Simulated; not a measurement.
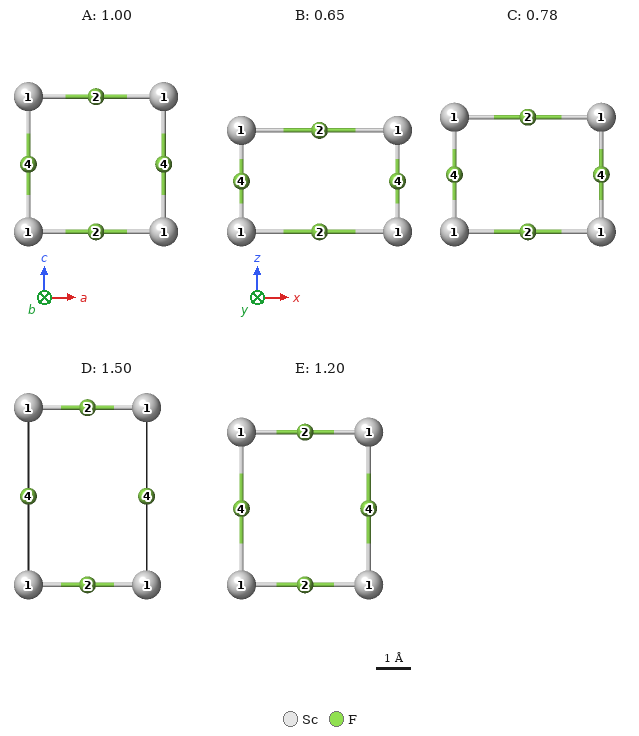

A crystal of ScF₃ (Pm-3m): the ratio of the cell's length along z to its lengths across, counted as 1 for the reference, is changed at fixed volume (a tetragonal or Bain path), with the atoms kept at their fractional coordinates. x, y and z are the Cartesian axes of the input. Style: ball-and-stick. Shown: the cell of the calculation, along the b axis.

Theory: DFT LDA, scalar-relativistic, plane waves, PAW. Set-up: plane-wave cutoff 420 eV; k-point mesh 6 × 6 × 6; occupations gaussian; smearing width 0.05 eV; no spin polarisation. Energies (free energies at the smearing named) are counted from the cell as listed in its source, which wasn't relaxed.

Q: Rank the frames from lowest to highest energy.

A: Lowest first: A (the relative ratio 1.00, 0 meV/atom), E (the relative ratio 1.20, 233 meV/atom), C (the relative ratio 0.78, 636 meV/atom), D (the relative ratio 1.50, 1104 meV/atom), B (the relative ratio 0.65, 2434 meV/atom). Over the whole scan: of the computed points the lowest is at the relative ratio 1.00, 0 meV/atom. At the ends of the scan the energy is 2434 meV/atom (0.65) and 1104 meV/atom (1.50). The unrelaxed reference is under a pressure of −3.0 GPa. The distortion takes the space group from Pm-3m to P4/mmm. At the relative ratio 1.50 the cell of the drawing goes a 4.012 → 3.505 Å, b 4.012 → 3.505 Å, c 4.012 → 5.258 Å.

Cost: 13 of the runs behind this (LDA single point; inputs of 4 atoms) took 2.1 to 4.2 s of wall time each (median 3.1 s), on one thread of Arm Neoverse V1 or Arm Neoverse V2. Launch command: `dft run input.yaml --threads 1 --pin off --max-ram 2560MiB --backend cpu --events-out ev --progress --plain --runs-dir out`. The hosts were shared, and the program was a development build.
